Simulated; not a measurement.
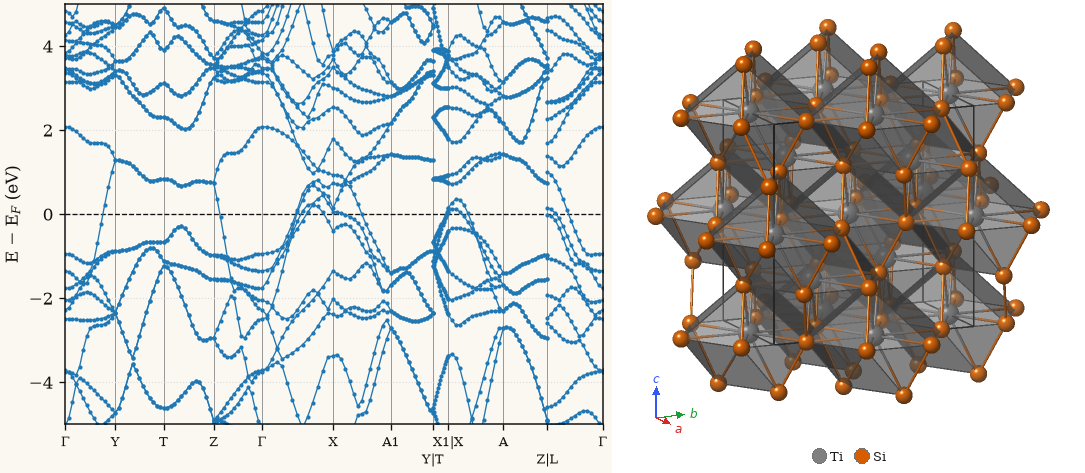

Band structure, beside the structure. Energies are counted from the Fermi level.

System: TiSi₂, space group Fddd (No. 70), 6 atoms in the primitive cell.

```cif
data_structure
_symmetry_space_group_name_H-M 'P 1'
_symmetry_Int_Tables_number 1
_cell_length_a 5.9267
_cell_length_b 4.8869
_cell_length_c 4.7606
_cell_angle_alpha 75.793
_cell_angle_beta 53.067
_cell_angle_gamma 51.140
_cell_volume 83.88
loop_
_atom_site_label
_atom_site_type_symbol
_atom_site_fract_x
_atom_site_fract_y
_atom_site_fract_z
_atom_site_occupancy
Ti1 Ti 0.75000 0.75000 0.75000 1
Ti2 Ti 0.50000 0.50000 0.50000 1
Si1 Si 0.41257 0.08743 0.41257 1
Si2 Si 0.08743 0.41257 0.08743 1
Si3 Si 0.16257 0.83743 0.16257 1
Si4 Si 0.83743 0.16257 0.83743 1
```

PBEsol, built-in PAW, no spin polarisation, no spin-orbit coupling, 7×7×7 k mesh, 420 eV cutoff, Fermi-Dirac smearing of 0.05 eV.

Q: Is there a gap at the Fermi level?

A: A metal: 4 bands cross the Fermi level along this path.

Q: Which levels at Γ lie nearest to the Fermi level?

A: At Γ the nearest levels lie 0.94 eV below and 2.08 eV above the Fermi level.

Q: On which lines of the path do bands cross the Fermi level?

A: Bands cross the Fermi level on Γ–Y, Z–Γ, Γ–X, X–A1, T–X1, X–A and L–Γ, and not on Y–T, T–Z, A1–Y and A–Z.

The PAW data sets were made with another functional. The cell is a database's computed one. In reduced coordinates of the cell that was run, Y is (0.5, 0, 0.5), T is (1, 0.5, 0.5), Z is (0.5, 0.5, 0), X is (0, 0.413, 0.413), A1 is (0.5, 0.244, 0.744), X1 is (1, 0.587, 0.587), A is (0.5, 0.756, 0.256) and L is (0.5, 0.5, 0.5).

Timing: a run of the PBEsol band structure behind this (6 atoms in its input) took 19 s of wall time on one thread of Intel Xeon at 2.3 GHz, with a peak memory of 0.57 GiB. The command was `dft run input.yaml --threads 1 --pin off --max-ram 3584MiB --backend cpu --events-out ev --progress --plain --runs-dir out`. The host was shared, and the program was a development build.
